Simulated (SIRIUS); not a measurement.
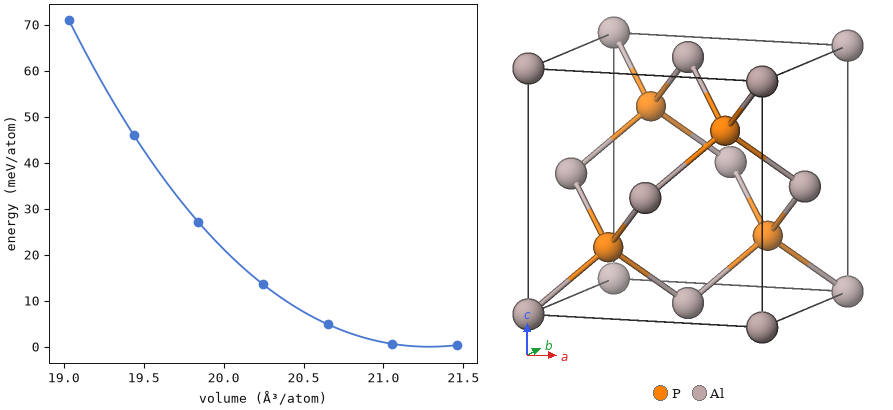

The figure shows the energy against volume for AlP, space group F-43m (No. 216). The conventional cell is drawn beside the plot.

The given structure:
```
CELL_PARAMETERS angstrom
0.00000 2.72550 2.72550
2.72550 0.00000 2.72550
2.72550 2.72550 0.00000
ATOMIC_POSITIONS crystal
P 0.75000 0.75000 0.75000
Al 0.00000 0.00000 0.00000
```

Computed with SIRIUS 7.12.0: all-electron LAPW DFT, no spin polarisation; energies at scaled volumes of the given cell, shape and fractions fixed, counted from the fit's minimum, third-order Birch-Murnaghan fit. Level: RPBE.

```json
{"setting": "k mesh", "value": "8×8×8"}
{"setting": "occupations", "value": "Fermi–Dirac"}
{"setting": "smearing width", "value": "0.05 eV"}
{"setting": "potentials", "value": "all electron FP LAPW"}
{"setting": "program settings", "value": "basis apw+lo standard, gk cutoff 3.63 1/bohr, pw cutoff 20 1/bohr"}
```

This calculation gives: equilibrium volume 21.29 Å³/atom and bulk modulus 78.4 GPa.

Now the level changes from RPBE to PBE. What happens?

The equilibrium volume falls from 21.29 to 20.87 Å³/atom (−2.0 %) and the bulk modulus rises from 78.4 to 82.2 GPa (+4.8 %).

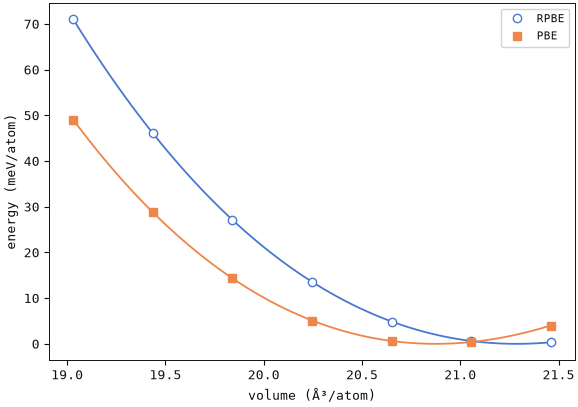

The two results together.

V0 and the bulk modulus come from third-order Birch–Murnaghan fits.

Wall time of the runs with 2 atoms in the input: RPBE equation of state, 3.4 min on one thread of Arm Neoverse V2; PBE equation of state, 4.1 min on one thread of Arm Neoverse V1. This isn't a like-for-like benchmark. The hosts were shared with other jobs.
